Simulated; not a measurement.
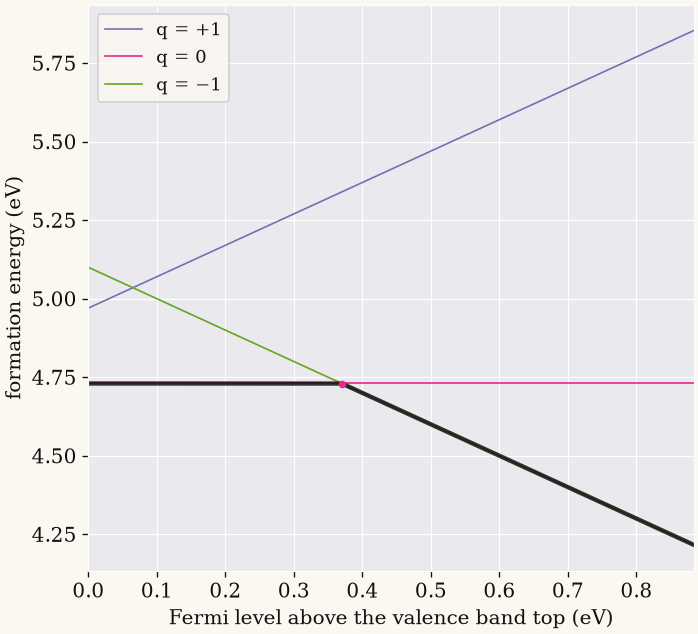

The plot gives the computed formation energy of each charge state against the Fermi level for substitution (removed W, added Ni) in WS₂. The thick line follows the lowest charge state; the axis spans the host's computed gap.

The given structure:
```yaml
crystal:
  lattice:
    - [3.15410, 0.00000, 0.00000]
    - [-1.57710, 2.73150, 0.00000]
    - [0.00000, 0.00000, 12.14520]
  atoms:
    - { symbol: W, position: [0.33333, 0.66667, 0.74990] }
    - { symbol: W, position: [0.66667, 0.33333, 0.25010] }
    - { symbol: S, position: [0.33333, 0.66667, 0.12050] }
    - { symbol: S, position: [0.66667, 0.33333, 0.62020] }
    - { symbol: S, position: [0.33333, 0.66667, 0.37980] }
    - { symbol: S, position: [0.66667, 0.33333, 0.87950] }
```

Computed with an electronic-structure code: charge states of a point defect in a periodic supercell, each relaxed, energies over the elements' standard states with the Fermi level at the host's valence band top, point-charge and potential alignment terms added, no band filling term, levels over that top; plane waves with PAW datasets; energies extrapolated to zero smearing. Level: PBE with D3(BJ), allowed.

host atoms in supercell 42; wave cutoff 420 eV; k mesh 2×2×2; occupations Gaussian; smearing width 0.01 eV; k shift (0, 0, 0) (mesh steps); start displacement 0 Å; defect kind substitution; removed element W; added element Ni; defect place (0.3333, 0.6667, 0.7499) (fraction of the host cell vector); host gap 0.884 eV; static dielectric xx yy zz (14.17, 14.17, 6.65).

Question: Where do the charge transition levels lie?

Answer: The stable charge changes at 0.37 eV (0/−1) above the valence band top.

Question: Which charge is stable in p-type, intrinsic and n-type conditions?

Answer: Of the charges run, the lowest is 0 at the valence band top, −1 at mid-gap and −1 at the conduction band bottom, 0.88 eV higher.

Caveats: a crossing between the sampled k points may be missed; another magnetic order may lie lower; charged cell in a neutralising background; coarse k mesh; fractional moment from partly filled bands; narrow smearing for a metal; small supercell; symmetry that the supercell leaves at the site kept.

The computed values:

| charge | formation energy with the Fermi level at the valence band top (eV) |
| --- | --- |
| +1 | 4.97 |
| 0 | 4.73 |
| −1 | 5.10 |

Wall times with 42 atoms in the input: PBE+D3(BJ) single point, 20 s; PBE+D3(BJ) relaxation (3 runs), 3 to 3.6 min each. They ran on 4 threads of Arm Neoverse V1. Launch command: `dft run input.yaml --threads 4 --pin off --max-ram 6144MiB --backend cpu --events-out ev --progress --plain --runs-dir out`. Each time covers all that its run computed. The machines were shared, so the times are rough. The program was a development build.
